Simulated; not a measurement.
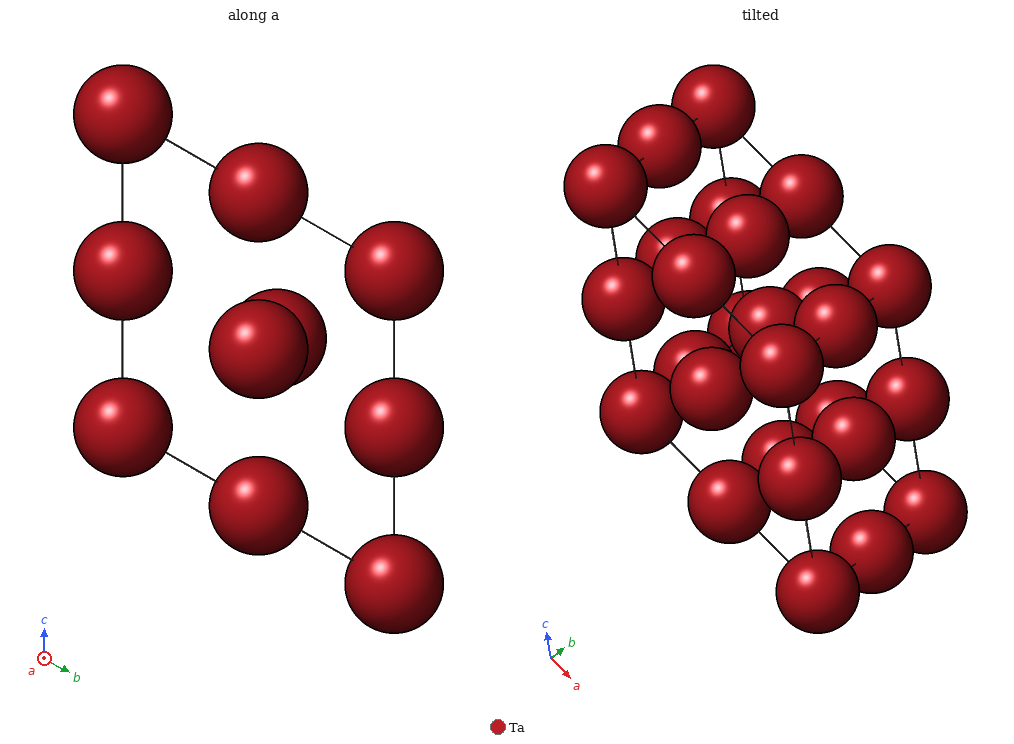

The crystal in a spheres-only representation, seen along the a axis and slightly off an axis. Atoms at the boundary of the simulation cell (the box) are drawn once for each face, edge or corner they touch.

Input file:
```yaml
crystal:
  lattice:
    - [-3.30256, -3.30256, 3.30256]
    - [-3.30256, 3.30256, -3.30256]
    - [3.30256, -3.30256, -3.30256]
  atoms:
    - { symbol: Ta, position: [0.5, 0.5681289666, 0.5681289666] }
    - { symbol: Ta, position: [0.0, 0.5, 0.5] }
    - { symbol: Ta, position: [0.5, 0.0, 0.5] }
    - { symbol: Ta, position: [0.0, 0.0, 0.5] }
    - { symbol: Ta, position: [0.5, 0.5, 0.0] }
    - { symbol: Ta, position: [0.0, 0.5, 0.0] }
    - { symbol: Ta, position: [0.5, 0.0, 0.0] }
    - { symbol: Ta, position: [0.0, 0.0, 0.0] }
basis:
  ecutwfc: 420
kpoints:
  mp_grid: { grid: [10, 10, 10] }
hamiltonian:
  xc: pbesol
scf:
  occupations: { method: gaussian, width: 0.15 }
output:
  forces: true
  stress: true
  eigenvalues: true
```
Run as:
```sh
dft run input.yaml --threads 2 --pin off --max-ram 5120MiB --backend cpu --events-out ev --progress --plain --runs-dir out
```

Method: DFT PBEsol, scalar-relativistic, plane waves, PAW; plane waves up to 420 eV, k-point mesh 10×10×10, Gaussian smearing of 0.15 eV, no spin polarisation.

> What is the electronic character?

No gap: in this calculation bands cross the Fermi level.

> What pressure does the calculation give for this cell?

The computed pressure is -0.3 GPa (stretched: it would shrink). The stress isn't hydrostatic: its largest component is 1.3 GPa in size.

The cell started as a structure as deposited in the Crystallography Open Database. The cell was then strained or its atoms displaced on purpose. It was run through an electronic-structure code as a DFT input.

At this level of theory the run's own cell isn't at rest (forces up to 4.2 eV/Å), so its distances can differ from those at equilibrium, the more so the softer the solid.

The PBEsol single point behind this (8 atoms in its input) took 21 s of wall time on 2 threads of Intel Xeon Platinum 8488C (Sapphire Rapids), with a peak memory of 0.91 GiB. The host was shared, and the program was a development build.
